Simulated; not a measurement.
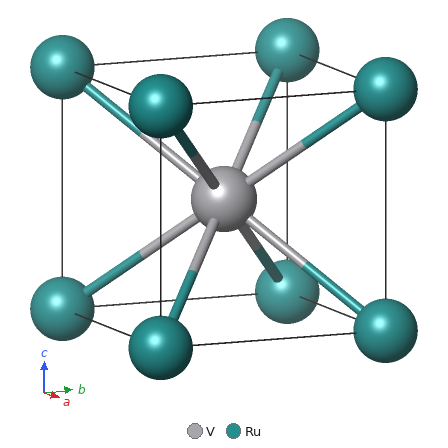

System: VRu, space group Pm-3m (No. 221). The picture shows the conventional cell.

Structure:
```xyz
2
Lattice="3.0000 0.0000 0.0000 0.0000 3.0000 0.0000 0.0000 0.0000 3.0000" Properties=species:S:1:pos:R:3 pbc="T T T"
V     1.5000    1.5000    1.5000
Ru    0.0000    0.0000    0.0000
```

Method: volume and cell lengths of one structure relaxed by several density functionals; plane waves with PAW datasets, Γ-centred k mesh. All runs: collinear spin.

- occupations: Gaussian
- smearing width: 0.1 eV

The space group named is that of the starting cell.

Predict the volume by functional. The cases: PBE+D3(BJ); PBEsol; PBE.

PBEsol gives 13.115 Å³/atom, PBE+D3(BJ) 13.167 Å³/atom and PBE 13.608 Å³/atom.

```
functional  volume (Å³/atom)
PBE+D3(BJ)            13.167
    PBEsol            13.115
       PBE            13.608
```

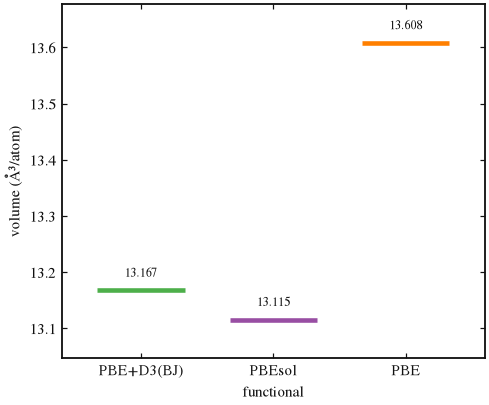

Cost: 3 of the runs behind this (inputs of 2 atoms) took 49 to 58 s of wall time each, on one thread of Arm Neoverse V1 (where recorded). Some hosts were shared, and the program was a development build.
